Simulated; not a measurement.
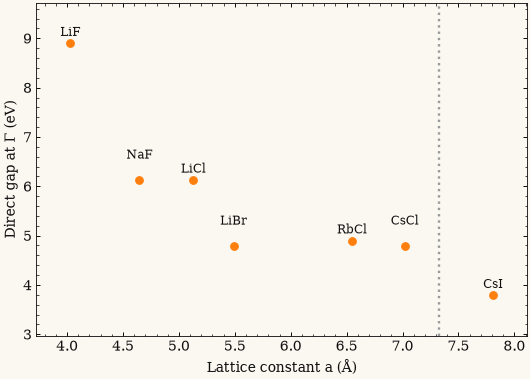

Direct gap at Γ, for eight rocksalt crystals against the lattice constant, each in its database cell. All by LAPW with PBEsol, without spin-orbit coupling, no moments; potentials: all-electron LAPW.

```csv
compound,a (Å),k mesh,Γ (eV)
LiF,4.028,10×10×10,8.90
NaF,4.647,10×10×10,6.13
LiCl,5.130,9×9×9,6.12
LiBr,5.489,8×8×8,4.79
RbCl,6.548,6×6×6,4.89
CsCl,7.020,8×8×8,4.79
CsI,7.810,6×6×6,3.79
```

Q: CsBr (a = 7.322 Å, dotted line) is left out. Estimate its value at Γ.

A: A straight line through the other values at Γ gives 4.04 eV. The run gives 4.22 eV at Γ, so the line is within 0.18 eV, though it misses the compounds that it was fitted to by up to 1.39 eV.

Q: Does the value at Γ follow the lattice constant?

A: Loosely: it tends to fall by about 1.0 eV per Å (correlation −0.88). More than one element changes from compound to compound, so size isn't the only cause. The lowest value is 3.79 eV (CsI) and the highest 8.90 eV (LiF).

LDA, GGA and most meta-GGA functionals understate gaps. Spin-orbit coupling is left out, which matters for Cs, I and Br. The usual form of CsCl is CsCl-type. The usual form of CsBr is CsCl-type. The usual form of CsI is CsCl-type.

Cost: 8 timed runs behind this (inputs of 2 atoms) took 4 to 7.7 s of wall time each (median 4.7 s), on one thread of Arm Neoverse V1 (where recorded). Of these: PBEsol single point, 4 s; PBEsol band structure, 4.6 s. The times give a sense of scale, and aren't a controlled comparison. Some hosts were shared, and the program was a development build.
